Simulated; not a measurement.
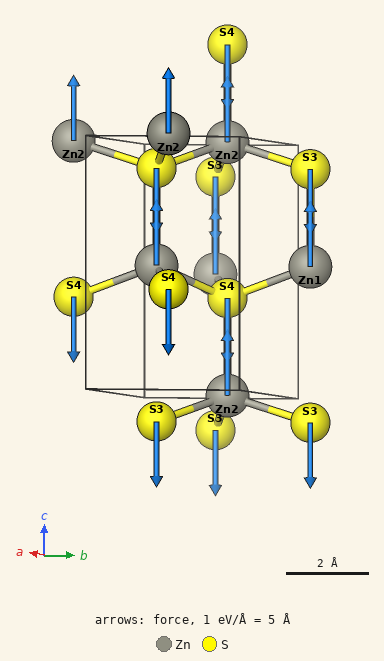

Starting geometry of crystalline ZnS (set up in P6_3mc) with the computed forces as blue arrows. The picture is a ball-and-stick view of the cell of the calculation, seen from a free direction.

The run lets cell and atoms move.

The calculation used Kohn-Sham DFT of a periodic cell, HSEsol, built-in PAW.

The input:
```yaml
crystal:
  lattice:
    - [3.811, 0.0, 0.0]
    - [-1.9055, 3.3004228138, 0.0]
    - [0.0, 0.0, 6.234]
  atoms:
    - { symbol: Zn, position: [0.6666666667, 0.3333333333, 0.5] }
    - { symbol: Zn, position: [0.3333333333, 0.6666666667, 0.0] }
    - { symbol: S, position: [0.6666666667, 0.3333333333, 0.885] }
    - { symbol: S, position: [0.3333333333, 0.6666666667, 0.385] }
hamiltonian:
  xc:
    exchange: hjs_pbesol
    correlation: pbesol
    exx: { coeff: 0.25, omega: 0.207 }
  pseudopotentials: { kind: paw }
kpoints:
  mp_grid: { grid: [4, 4, 3] }
scf:
  occupations: { method: fermi_dirac, width: 0.05 }
output:
  forces: true
  stress: true
relax:
  f_tol: 0.01
  max_steps: 40
  cell: { stress_tol: 0.05 }
```

Launched with:
```bash
dft run input.yaml --threads 2 --pin off --max-ram 5632MiB --backend cpu --events-out ev --progress --plain --runs-dir out
```

Question: Is this structure relaxed? If not, where do the atoms go?

Answer: It isn't relaxed: the largest force vector, on Zn atoms, is 0.33 eV/Å. The atoms end up moving mostly along the starting forces (cosine between the two patterns 1.00). The largest moves relative to the cell, 0.032 Å, are those of Zn1, Zn2, S3 and S4. S4 goes along −c. Largest moves by element: S 0.032 Å, Zn 0.032 Å. Cell: a = b 3.811 → 3.796 Å (−0.4 %), c 6.234 → 6.205 Å (−0.5 %). Volume −1.3 %. Among the contacts that change: Zn1–S3 2.400 → 2.326 Å, Zn1–S4 2.314 → 2.325 Å. The space group stays P6_3mc (No. 186). Over 3 accepted moves (4 points after the start) the energy falls by 6.3 meV per atom. The largest force component goes from 0.33 to under 0.0001 eV/Å. The pressure goes from −0.83 to 0.00 GPa. The SCF was repeated once at an unchanged geometry on a basis and grid sized afresh for the cell, which shifted the energy by 0.2 meV per atom at most. The run took 2.1 min on 2 threads of AMD EPYC 7R43 64-Core Processor (Zen 3) (shared host), peak memory 0.93 GiB.
